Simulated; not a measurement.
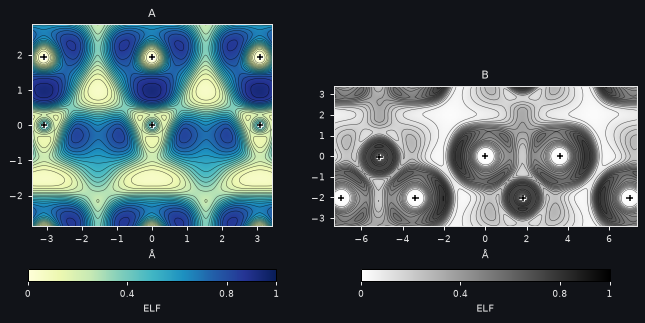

The ELF of 2 systems, each on a plane through atoms (crosses mark nuclei in the plane).

Computed with DFT PBE, scalar-relativistic, plane waves, PAW.

System 1: SiC, the (100) plane of the conventional cell. Space group P1; changed on purpose from its base cell (atom 3 (C) moved +0.025 A along Cartesian [1 0 0]); not relaxed (largest force 0.9 eV/Å); computed pressure about 4 GPa in this cell.

```yaml
crystal:
  lattice:
    - [3.07600, 0.00000, 0.00000]
    - [-1.53800, 2.66389, 0.00000]
    - [0.00000, 0.00000, 5.04800]
  atoms:
    - { symbol: Si, position: [0.33333, 0.66667, 0.00000] }
    - { symbol: Si, position: [0.66667, 0.33333, 0.50000] }
    - { symbol: C, position: [0.34146, 0.66667, 0.38500] }
    - { symbol: C, position: [0.66667, 0.33333, 0.88500] }
```

System 2: Te2Mo, the (110) plane of the conventional cell. Space group P1; changed on purpose from its base cell (atom 5 (Mo) moved +0.100 A along Cartesian [1 1 1]); not relaxed (largest force 1.7 eV/Å); computed pressure about 3 GPa in this cell; computed without spin polarisation.

```cif
data_structure
_symmetry_space_group_name_H-M 'P 1'
_symmetry_Int_Tables_number 1
_cell_length_a 3.5182
_cell_length_b 3.5182
_cell_length_c 13.9736
_cell_angle_alpha 90.000
_cell_angle_beta 90.000
_cell_angle_gamma 120.000
_cell_volume 149.79
loop_
_atom_site_label
_atom_site_type_symbol
_atom_site_fract_x
_atom_site_fract_y
_atom_site_fract_z
_atom_site_occupancy
Te1 Te 0.66667 0.33333 0.62100 1
Te2 Te 0.33333 0.66667 0.12100 1
Te3 Te 0.66667 0.33333 0.87900 1
Te4 Te 0.33333 0.66667 0.37900 1
Mo1 Mo 0.67360 0.35922 0.25413 1
Mo2 Mo 0.33333 0.66667 0.75000 1
```

Match each panel to its system.

Answer. Panel A is system 1, SiC: the plane holds Si and C. Si–C (1.94 Å): the ELF peaks at about 0.95 between the atoms; a covalent bond. Panel B is system 2, Te2Mo: the plane holds Te and Mo. Te–Mo (2.63 Å): the ELF is about 0.55 at the midpoint.

Cost: of two timed runs behind this (PBE single point; inputs of 4 to 6 atoms), the shorter needed 15 s of wall time and the longer 2.3 min, on 2 threads of Arm Neoverse N1 or Arm Neoverse V2. Launch command: `dft run input.yaml --threads 2 --pin off --max-ram 5120MiB --backend cpu --events-out ev --progress --plain --runs-dir out`. The hosts were shared, and the program was a development build.
